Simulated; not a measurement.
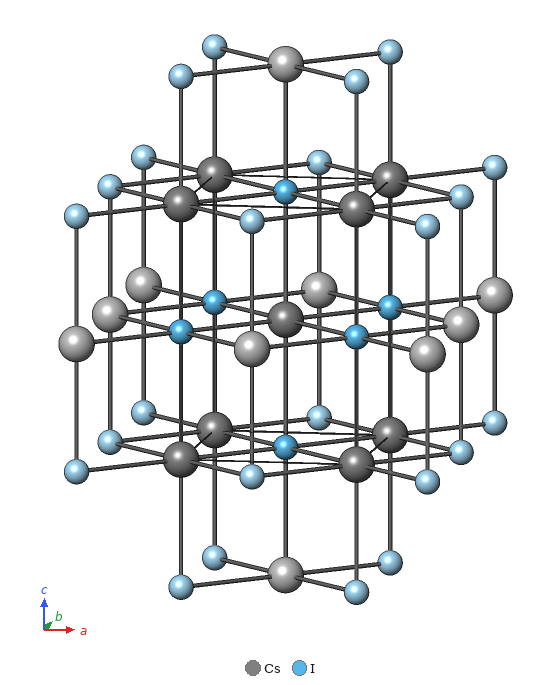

Drawn in the ball-and-stick manner and seen slightly off an axis. The conventional unit cell is drawn as a box. Atoms of adjacent cells appear where they bond to atoms in the box, in fainter colours.

CsI, space group Immm (No. 71), a = 5.367 Å, b = 5.643 Å, c = 7.786 Å, α = 90.00°, β = 90.00°, γ = 90.00°. The cell started as a structure listed in the Materials Project. The cell was then strained or its atoms displaced on purpose. A calculation with the program used it as input.

This one geometry was computed with an electronic-structure code (DFT, plane waves, PAW) at three levels of theory: HSE06, PBE and r2SCAN. It was relaxed with r2SCAN and then strained.

Q: How does the band gap change with the level of theory?

A: PBE: a gap of 3.89 eV, direct; r2SCAN: a gap of 4.44 eV, direct; HSE06: a gap of 4.85 eV, direct.

Q: Collect the results in a table.

A:
| level | cutoff (eV) | k-mesh of the run's cell | gap (eV) | pressure (GPa) |
| --- | --- | --- | --- | --- |
| HSE06 | 420 | 4×4×4 | 4.85 | 0.1 |
| PBE | 420 | 6×6×6 | 3.89 | 0.2 |
| r2SCAN | 500 | 6×6×6 | 4.44 | 0.0 |

Gaps are taken on the k-mesh, the band path or extra points of each run.

Wall-clock times with 2 atoms in the input: PBE single point, 3.8 s; r2SCAN single point, 9.2 s; HSE06 single point, 78 s. They ran on 4 threads of Arm Neoverse N1. The times give a sense of scale, and aren't a controlled comparison. The hosts were shared, and the program was a development build.
